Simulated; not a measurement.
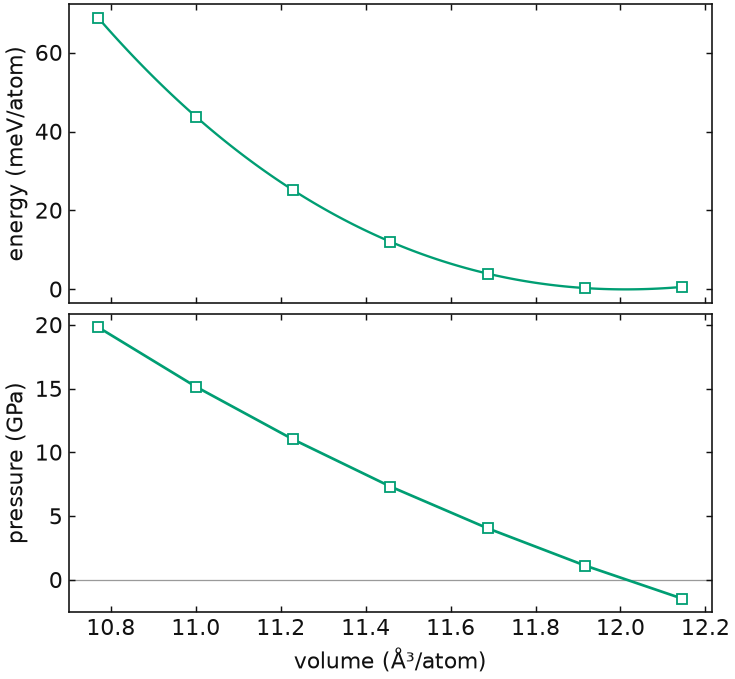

Caption: Energy and pressure against volume for Cu, space group I4/mmm (No. 139).

A third-order Birch–Murnaghan fit gives V0 = 12.01 Å³/atom, B0 = 138 GPa and B′ = 5.0. The energy is 68.73 meV/atom at volume 10.77 Å³/atom and 0.63 meV/atom at 12.15 Å³/atom; the lowest computed point is at volume 11.92 Å³/atom (0.33 meV/atom), and no other minimum shows. The pressure falls from 19.81 GPa at volume 10.77 Å³/atom to −1.48 GPa at 12.15 Å³/atom, and changes sign near 12.02 Å³/atom.

How it was computed, with an electronic-structure code: plane-wave DFT, no spin polarisation; energies at scaled volumes of the given cell, shape and fractions fixed, counted from the fit's minimum, third-order Birch-Murnaghan fit. Level: PBE.

k mesh 13×13×13; occupations Fermi–Dirac; smearing width 0.05 eV; potentials built-in PAW; wave cutoff 420 eV; density cutoff 1680 eV.

Cell as given: a = 2.461 Å, b = 2.461 Å, c = 2.461 Å, α = 108.22°, β = 108.22°, γ = 112.01°; 1 atom.

Note: the atomic fractions, and in a volume scan the shape, are frozen while scaling, which makes layered, chain and framework solids too stiff.

A run of the PBE equation of state behind this took 18 s on one thread of Intel Xeon at 2.3 GHz. The host was shared, and the program was a development build.
